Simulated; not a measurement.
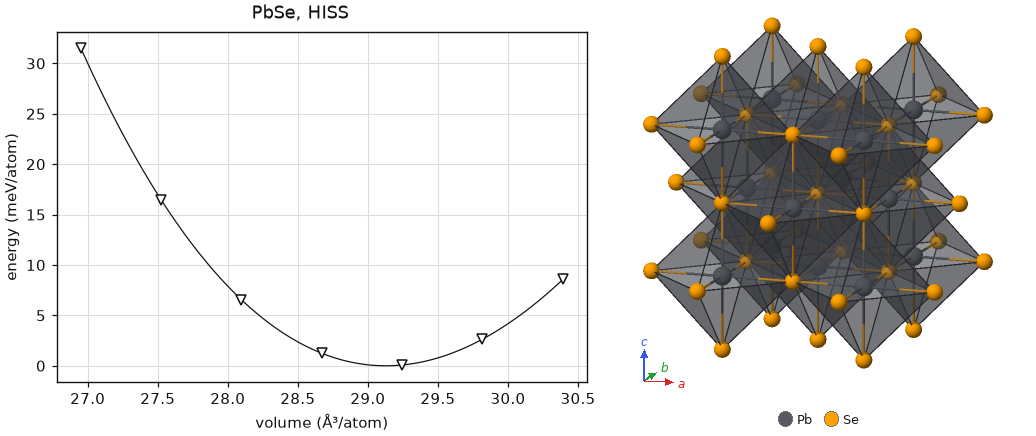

The figure shows the energy against volume for PbSe, space group Fm-3m (No. 225). The conventional cell is drawn beside the plot.

Cell as given: a = 4.328 Å, b = 4.328 Å, c = 4.328 Å, α = 60.00°, β = 60.00°, γ = 60.00°; 2 atoms.

How it was computed, with an electronic-structure code: plane-wave DFT, no spin polarisation; energies at scaled volumes of the given cell, shape and fractions fixed, counted from the fit's minimum, third-order Birch-Murnaghan fit. Level: HISS.

```
       setting        value
        k mesh        4×4×4
   occupations  Fermi–Dirac
smearing width      0.05 eV
    potentials   built-in PAW
   wave cutoff       420 eV
density cutoff      1680 eV
```

### What equilibrium volume and bulk modulus follow from the curve?

A third-order Birch–Murnaghan fit gives V0 = 29.13 Å³/atom, B0 = 54 GPa and B′ = 4.4.

Note: coarse k mesh; spin-orbit coupling left out, heavy elements.

Time and hardware: the HISS equation of state behind this (2 atoms in its input) needed 1.9 min on 2 threads of Arm Neoverse V1. The host was shared, so the time is rough. The program was a development build.
